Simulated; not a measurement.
Consider this structure.

```
CELL_PARAMETERS angstrom
2.74052 0.00000 0.00000
-1.37026 2.37336 0.00000
0.00000 0.00000 13.42872
ATOMIC_POSITIONS crystal
Rh 0.66667 0.33333 0.83333
Pt 0.00000 0.00000 0.00000
Rh 0.33333 0.66667 0.16667
Pt 0.66667 0.33333 0.33333
Rh 0.00000 0.00000 0.50000
Pt 0.33333 0.66667 0.66667
```

Before looking at a picture, describe the arrangement of atoms.

Answer. This is PtRh. The structure has R-3m (No. 166) symmetry and a rhombohedral (trigonal R) lattice. With Z = 3, the cell contains 3 Pt, 3 Rh. The coordination shell of Rh holds six Rh and six Pt in a cuboctahedral arrangement (2.74 Å to Rh, 2.74 Å to Pt). Pt is coordinated by six Rh and six Pt in a cuboctahedral arrangement (2.74 Å to Rh, 2.74 Å to Pt). The bonds build a three-dimensional framework.

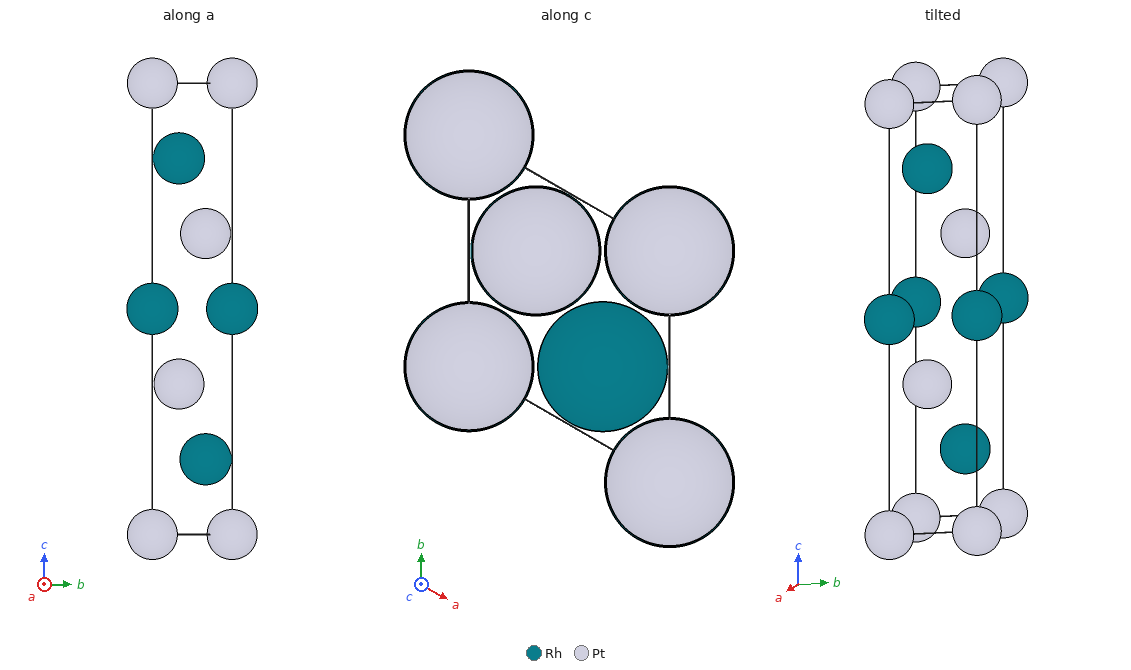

Crystal structure, spheres-only style, seen along the a axis, along the c axis and slightly off an axis. Thin lines show the conventional unit cell, with boundary atoms drawn in all their periodic places.

Starting structure: a structure listed in the Materials Project. Earlier steps of the study may have refined or changed the cell and positions. A calculation with the program used it as input.

At this level of theory the cell isn't at rest (compressed, at 9 GPa), so its distances can differ from those at equilibrium, the more so the softer the solid.

Cost: the PBE single point behind this (2 atoms in its input) took 1.6 s of wall time on one thread (processor not recorded). Launch command: `dft run input.yaml --threads 1 --pin off --max-ram 1331MiB --backend cpu --events-out ev --progress --plain --runs-dir out`. The program was a development build.
